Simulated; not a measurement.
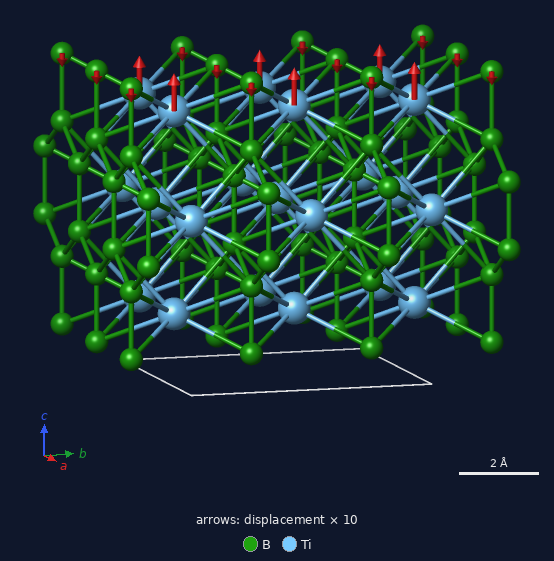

A constrained relaxation of a slab of composition TiB$_{2}$ (cut from the P6/mmm phase). The starting structure is drawn; red arrows show the displacements, 10 times their true length.

Style: ball-and-stick. Shown: the cell of the calculation, outlined in the plane, without the vacuum, slightly off an axis.

Case: clean slab, lower planes held. The slab is the (1 0 0) face of TiB2. 16 atoms are held fixed.

Theory: DFT PBE+D3(BJ), scalar-relativistic, plane waves, PAW.

Input file:
```yaml
crystal:
  lattice:
    - [6.0074565198, 0.0, 0.0]
    - [0.0, 6.3633101388, 0.0]
    - [0.0, 0.0, 22.9368132777]
  atoms:
    - { symbol: B, position: [0.5, 0.25, 0.3487842842] }
    - { symbol: B, position: [0.5, 0.75, 0.3487842842] }
    - { symbol: B, position: [0.0, 0.25, 0.3487842842] }
    - { symbol: B, position: [0.0, 0.75, 0.3487842842] }
    - { symbol: Ti, position: [0.25, 0.0, 0.3865882131] }
    - { symbol: Ti, position: [0.25, 0.5, 0.3865882131] }
    - { symbol: Ti, position: [0.75, 0.0, 0.3865882131] }
    - { symbol: Ti, position: [0.75, 0.5, 0.3865882131] }
    - { symbol: B, position: [0.5, 0.25, 0.4243921421] }
    - { symbol: B, position: [0.5, 0.75, 0.4243921421] }
    - { symbol: B, position: [0.0, 0.25, 0.4243921421] }
    - { symbol: B, position: [0.0, 0.75, 0.4243921421] }
    - { symbol: B, position: [0.75, 0.25, 0.462196071] }
    - { symbol: B, position: [0.75, 0.75, 0.462196071] }
    - { symbol: B, position: [0.25, 0.25, 0.462196071] }
    - { symbol: B, position: [0.25, 0.75, 0.462196071] }
    - { symbol: Ti, position: [0.5, 0.0, 0.5] }
    - { symbol: Ti, position: [0.5, 0.5, 0.5] }
    - { symbol: Ti, position: [0.0, 0.0, 0.5] }
    - { symbol: Ti, position: [0.0, 0.5, 0.5] }
    - { symbol: B, position: [0.75, 0.25, 0.537803929] }
    - { symbol: B, position: [0.75, 0.75, 0.537803929] }
    - { symbol: B, position: [0.25, 0.25, 0.537803929] }
    - { symbol: B, position: [0.25, 0.75, 0.537803929] }
    - { symbol: B, position: [0.0, 0.25, 0.5756078579] }
    - { symbol: B, position: [0.0, 0.75, 0.5756078579] }
    - { symbol: B, position: [0.5, 0.25, 0.5756078579] }
    - { symbol: B, position: [0.5, 0.75, 0.5756078579] }
    - { symbol: Ti, position: [0.75, 0.0, 0.6134117869] }
    - { symbol: Ti, position: [0.75, 0.5, 0.6134117869] }
    - { symbol: Ti, position: [0.25, 0.0, 0.6134117869] }
    - { symbol: Ti, position: [0.25, 0.5, 0.6134117869] }
    - { symbol: B, position: [0.0, 0.25, 0.6512157158] }
    - { symbol: B, position: [0.0, 0.75, 0.6512157158] }
    - { symbol: B, position: [0.5, 0.25, 0.6512157158] }
    - { symbol: B, position: [0.5, 0.75, 0.6512157158] }
basis:
  ecutwfc: 420
kpoints:
  mp_grid: { grid: [3, 3, 1] }
hamiltonian:
  xc: pbe
  dispersion: d3bj
scf:
  occupations: { method: gaussian, width: 0.1 }
output:
  forces: true
  eigenvalues: true
  write_density: true
  write_potential: true
  elf: true
  volumetric_format: npy
relax:
  adjacent_minimum: "off"
  f_tol: 0.03
  max_steps: 70
  constraints: [{ sites: [0, 1, 2, 3, 4, 5, 6, 7, 8, 9, 10, 11, 12, 13, 14, 15] }]
efield:
  axis: 3
  dipole_correction: true
  ramp_width: 0.04
```

Run as
```bash
dft run input.yaml --threads 4 --pin off --max-ram 12288MiB --backend cpu --events-out ev --progress --plain --runs-dir out
```

Question: Atoms of which element are displaced furthest, and by how much?

Answer: Titanium: up to 0.097 Å, against 0.035 Å for boron.

Question: What happened in the run?

Answer: The largest moves, 0.097 Å, are those of Ti29, Ti30, Ti31 and Ti32. Ti29 goes along the normal (+c). Largest moves by element: Ti 0.097 Å, B 0.035 Å. The cell stays as it was. Near-neighbour distances that change, for instance: Ti17–Ti29 3.004 → 3.075 Å, B21–Ti29 2.353 → 2.412 Å, B25–B33 1.734 → 1.682 Å, Ti29–B33 2.353 → 2.308 Å. Bond angles that change, for instance: Ti29–B33–Ti32 136.8° → 142.9°, B25–B33–Ti29 68.4° → 71.4°, Ti29–B33–Ti30 85.1° → 87.1°. After 3 geometry steps the energy has fallen by 0.297 eV per cell of the calculation. Largest force component left free by the constraints: 1.1 eV/Å at the start, 0.0069 eV/Å at the end.

Cost: a run of the PBE+D3(BJ) relaxation behind this (36 atoms in its input) took 93 s of wall time on 4 threads of Arm Neoverse V1, with a peak memory of 2.3 GiB. The host was shared, and the program was a development build.
